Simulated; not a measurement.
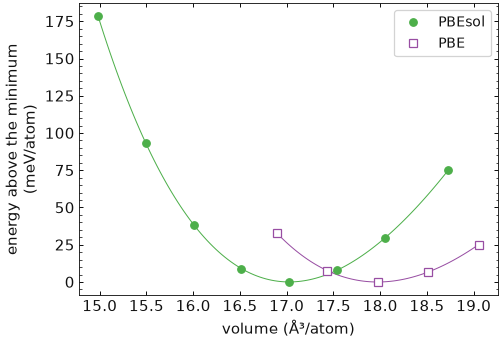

Method: third-order Birch-Murnaghan fit to density functional energies at scaled volumes of the given relaxed cell, shape and atoms relaxed at each volume (as far as symmetry leaves them free); energies count from the fitted minimum; plane waves with PAW datasets, Γ-centred k mesh. All runs: no spin polarisation.

| setting | value |
| --- | --- |
| wave cutoff | 420 eV |
| k mesh | 18×18×18 |
| occupations | Gaussian |
| smearing width | 0.1 eV |

Energy above the minimum against volume, with one curve for each functional, for Au (space group Fm-3m).

The fitted equilibrium volumes, smallest first, are PBEsol 17.03, PBE 17.97 Å³/atom. The fitted bulk moduli, smallest first, are PBE 141, PBEsol 175 GPa.

Time and hardware: 13 of the runs behind this took 1.1 to 15 s of wall time each (median 1.5 s), on 1 to 4 threads of various AMD EPYC, Arm Neoverse and Intel Xeon processors. The hosts were shared, and the program was a development build.
